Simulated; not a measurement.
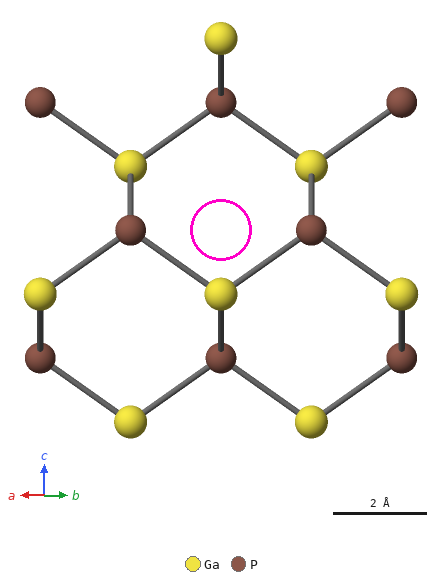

Perfect GaP. The picture is a ball-and-stick view of the atoms within 5.4 Å of one point, in a slice 4.2 Å thick across the line of sight, seen along [110].

Theory: DFT PBE, scalar-relativistic, plane waves, PAW. Set-up: plane-wave cutoff 420 eV; k-point mesh 2 × 2 × 2; occupations gaussian; smearing width 0.01 eV; mesh shifted by (0.5, 0.5, 0.5); collinear spin. The cell is small and the k-mesh coarse, so the numbers are rough. A uniform background neutralises the charged cell. The axes drawn are those of the host's conventional cell.

An extra copper atom is put between the host's atoms (an interstitial) at the ringed place, in charge state +1. The supercell has 32 sites, and the atoms are relaxed at the host's cell.

Question: How do the neighbours respond?

Answer: The Cu atom starts with 4 Ga at 2.38 Å, 6 P at 2.75 Å around its place and ends with 4 Ga at 2.51 Å, 6 P at 2.75 Å. Of the host's atoms, a gallium atom moves furthest from its site, by 0.12 Å. The cell ends without a net magnetic moment.

The relaxed defect, seen from the same direction:

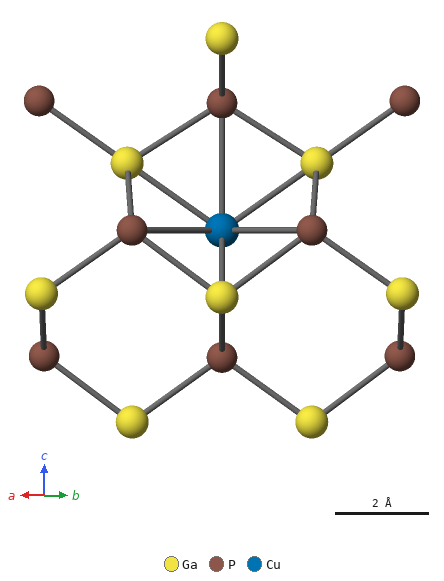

Wall-clock times, where recorded: PBE single point (32 atoms), 14 s; PBE relaxation (33 atoms), 1.7 min. They ran on 4 threads of Arm Neoverse V1. The times give a sense of scale, and aren't a controlled comparison. The machines were shared, and the program was a development build.
